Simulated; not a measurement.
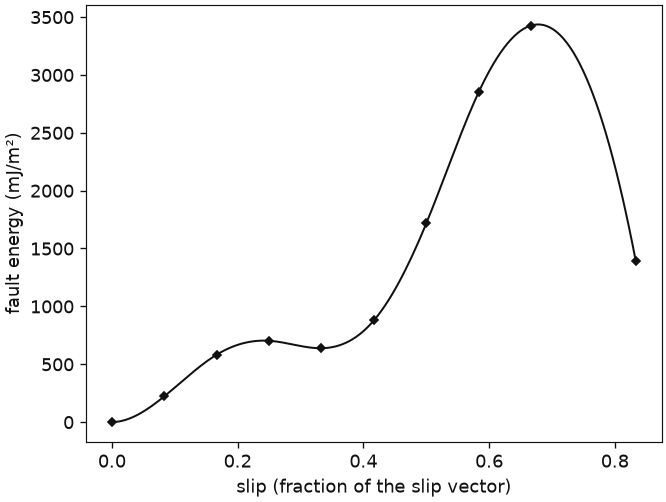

The plot gives the computed fault energy against slip for Ti₅Al₂C₃, space group R-3m (No. 166).

The given structure:
```xyz
10
Lattice="-3.0456 0.0000 0.0000 -1.5228 -2.6376 0.0000 1.5228 0.8792 16.0724" Properties=species:S:1:pos:R:3 pbc="T T T"
Ti   -1.9534   -1.1278    3.4909
Ti   -3.4762   -2.0070    1.1423
Ti   -1.9534   -1.1278   12.6625
Ti   -0.4306   -0.2486   10.3917
Ti   -0.4306   -0.2486    5.8395
Al   -1.9534   -1.1278    8.1240
Al   -0.4306   -0.2486   14.9302
C    -3.4762   -2.0070    4.7715
C    -0.4306   -0.2486    2.2103
C     1.0921    0.6306   11.5271
```

Calculation: rigid slide of a crystal across a plane by tilting cell vector c, one fault a cell, unrelaxed, by plane-wave density functional theory with PAW datasets, free energies less that of the undisturbed cell; scalar-relativistic. Level: PBEsol, no spin polarisation.

```csv
setting,value
wave cutoff,420 eV
k mesh,15×15×3
occupations,Gaussian
smearing width,0.15 eV
k shift,"(0, 0, 0) (mesh steps)"
start,relaxed
height of the cut,0 (fraction of cell vector c)
slip vector,"(1, 1) (multiples of cell vectors a and b)"
```

From this curve and the settings, what does the calculation give for the shear traction at the same points?

The shear traction goes from 0.00 GPa at slip 0.0000 to −30.24 GPa at 0.8333, not monotonically, with a high of 24.91 GPa at 0.5000.

```
slip (fraction of the slip vector)  shear traction (GPa)
                            0.0000                  0.00
                            0.0833                  8.38
                            0.1667                  6.28
                            0.2500                 -0.49
                            0.3333                  0.00
                            0.4167                 12.11
                            0.5000                 24.91
                            0.5833                 23.13
                            0.6667                 -0.01
                            0.8333                -30.24
```

Cost: 10 of the runs behind this (PBEsol single point; inputs of 10 atoms) took 37 to 72 s of wall time each (median 52 s), on 2 threads of Arm Neoverse V2. Launch command: `dft run input.yaml --threads 2 --pin off --max-ram 5120MiB --backend cpu --events-out ev --progress --plain --runs-dir out`. The hosts were shared with other jobs. The program was a development build.
